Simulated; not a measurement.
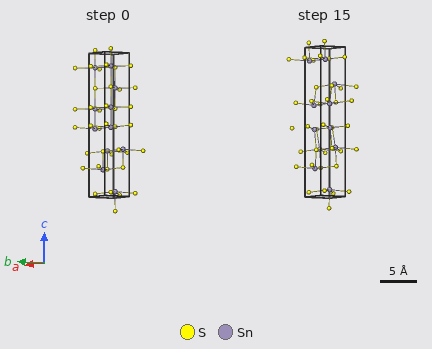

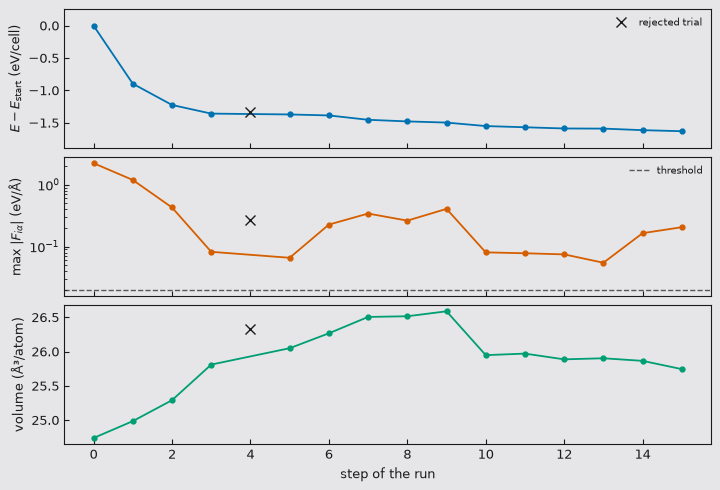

First and last geometry of a relaxation of an interface cell of composition SnS, with the history of the run. The picture is a ball-and-stick view of the cell of the calculation, seen from a free direction.

Case: film shifted by (0.5, 0.5) in the plane.

These are results of DFT PBE, scalar-relativistic, plane waves, PAW, not measurements.

Input
```yaml
crystal:
  lattice:
    - [4.1181592738, 0.0, 0.0]
    - [0.0, 4.1190738614, 0.0]
    - [0.0, 0.0, 20.4182374918]
  atoms:
    - { symbol: S, position: [0.0, 0.75, 0.0244879119] }
    - { symbol: Sn, position: [0.5, 0.25, 0.0380323708] }
    - { symbol: Sn, position: [-0.5, 0.75, 0.1865861642] }
    - { symbol: S, position: [0.0, 0.25, 0.2001306231] }
    - { symbol: S, position: [-0.5, 0.75, 0.3139263575] }
    - { symbol: Sn, position: [0.0, 0.25, 0.3274708164] }
    - { symbol: Sn, position: [-1.0, 0.75, 0.4760246099] }
    - { symbol: S, position: [-0.5, 0.25, 0.4895690688] }
    - { symbol: Sn, position: [0.0, 0.75, 0.615926694] }
    - { symbol: S, position: [-0.5, 0.25, 0.615926694] }
    - { symbol: Sn, position: [-0.500241451, 0.2497580371, 0.7592324024] }
    - { symbol: S, position: [-1.000241451, -0.2502419629, 0.7592324024] }
    - { symbol: Sn, position: [-1.0004829019, -0.2504839259, 0.9025381108] }
    - { symbol: S, position: [-1.5004829019, -0.7504839259, 0.9025381108] }
basis:
  ecutwfc: 420
kpoints:
  mp_grid: { grid: [9, 9, 2] }
hamiltonian:
  xc: pbe
scf:
  occupations: { method: gaussian, width: 0.05 }
output:
  forces: true
  stress: true
  eigenvalues: true
  populations: true
  write_density: true
  write_potential: true
  elf: true
  volumetric_format: npy
relax:
  adjacent_minimum: "off"
  f_tol: 0.02
  max_steps: 70
  cell: { fix: [a, b, gamma, alpha, beta], stress_tol: 0.15 }
```

Command:
```bash
dft run input.yaml --threads 4 --pin off --max-ram 10240MiB --backend cpu --events-out ev --progress --plain --runs-dir out
```

What do the curves and the structures tell?

Answer. The run was cut off at its time limit before the relaxation converged, so the last structure is only a point on the way. After 14 accepted moves (15 points after the start) the energy has fallen by 1.629 eV per cell of the calculation. The largest force component goes from 2.2 to 0.21 eV/Å. The pressure goes from 0.47 to 0.50 GPa. The line search rejected the trial step at point 4 of the run, counted from 0. The atom that moves furthest relative to the cell is S12 (0.86 Å roughly along [−3 −3 −1]). Largest moves by element: S 0.86 Å, Sn 0.82 Å. The drawn cell changes as follows: a unchanged at 4.118 Å, b unchanged at 4.119 Å, c 20.418 → 21.247 Å (+4.1 %); the volume changes by +4.1 %. Some distances before and after: S8–S10 2.580 → 3.625 Å, S12–Sn13 2.926 → 3.838 Å, Sn11–S14 2.926 → 3.686 Å, Sn6–S8 3.898 → 3.164 Å. Near contacts open, among them: S12–Sn13 (2.93 → 3.84 Å). Bond angles that change, for instance: S8–Sn7–S8 89.5° → 105.1°, Sn7–S8–Sn7 89.5° → 105.1°, Sn9–S10–Sn11 90.0° → 102.6°.

```csv
step,"E − E(0), meV/atom","largest force component, eV/Å","pressure, GPa","volume, Å³/atom",note
0,0.00,2.2243,0.47,24.740,
1,-64.00,1.1917,-0.29,24.986,
2,-87.44,0.4283,-0.24,25.291,
3,-96.96,0.0824,-0.82,25.811,
4,-95.24,0.2700,-1.09,26.331,rejected
5,-97.89,0.0660,-0.90,26.049,
6,-98.97,0.2268,-0.89,26.267,
7,-103.77,0.3419,-0.76,26.506,
8,-105.56,0.2628,-0.65,26.516,
9,-106.84,0.4068,-0.08,26.588,
10,-110.69,0.0808,-0.14,25.948,
11,-112.01,0.0781,-0.01,25.971,
12,-113.35,0.0749,0.17,25.887,
13,-113.49,0.0549,0.24,25.903,
14,-115.20,0.1649,0.12,25.865,
15,-116.37,0.2058,0.50,25.744,
```

Time and hardware: the PBE cell relaxation behind this (14 atoms in its input) was stopped at its time limit after 36 min of wall time on 4 threads of Intel Xeon at 2.5 GHz (Skylake/Cascade Lake), with a peak memory of 2.1 GiB. The host was shared, and the program was a development build.
